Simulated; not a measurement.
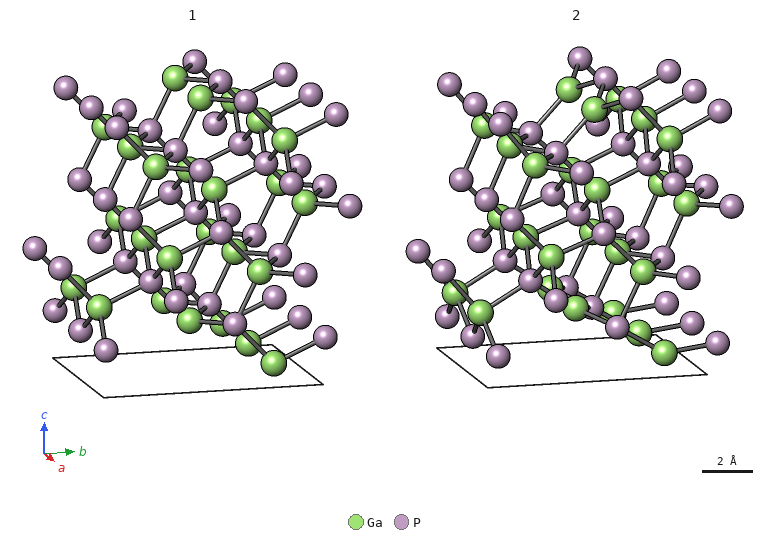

Two geometries of a slab of composition GaP (cut from the P6_3mc phase), drawn at one scale. One is the start of a relaxation, the other its converged end. The picture is a ball-and-stick view of the 2 × 1 repeat of the cell, outlined in the plane, without the vacuum (origin shifted), seen slightly off an axis.

Computed with DFT PBEsol, scalar-relativistic, plane waves, PAW. Set-up: plane-wave cutoff 420 eV; k-point mesh 7 × 3 × 1; occupations gaussian; smearing width 0.05 eV; no spin polarisation; dipole correction; atoms relaxed in a fixed cell; force threshold 0.02 eV/Å; at most 60 steps.

> Which one is relaxed?

Structure 2 is the relaxed one. Case: (1 0 2) slab, atoms relaxed. The slab is the (1 0 2) face of GaP. The atom that moves furthest relative to the layer's centre is a Ga atom (0.65 Å at 40° to the normal (−c side)). Largest moves by element: Ga 0.65 Å, P 0.43 Å. The cell doesn't change. Among the contacts that change: Ga–P 2.352 → 2.479 Å, Ga–P 2.352 → 2.237 Å, Ga–P 2.362 → 2.263 Å, Ga–P 2.362 → 2.290 Å. Among the angles between lasting bonds that change: P–Ga–P 109.8° → 142.2°, Ga–P–Ga 109.1° → 89.1°, Ga–P–Ga 109.8° → 90.2°. The energy falls by 1.418 eV per cell of the calculation in 10 accepted moves (12 points after the start). Largest force component: 1.5 eV/Å at the start, 0.018 eV/Å at the end. The line search rejected the trial steps at points 9, 11 of the run, counted from 0.

Timing: the PBEsol relaxation behind this (20 atoms in its input) took 15 min of wall time on 2 threads of Intel Xeon at 2.7 GHz, with a peak memory of 1.7 GiB. Command: `dft run input.yaml --threads 2 --pin off --max-ram 5120MiB --backend cpu --events-out ev --progress --plain --runs-dir out`. The host was shared, so the time is rough. The program was a development build.
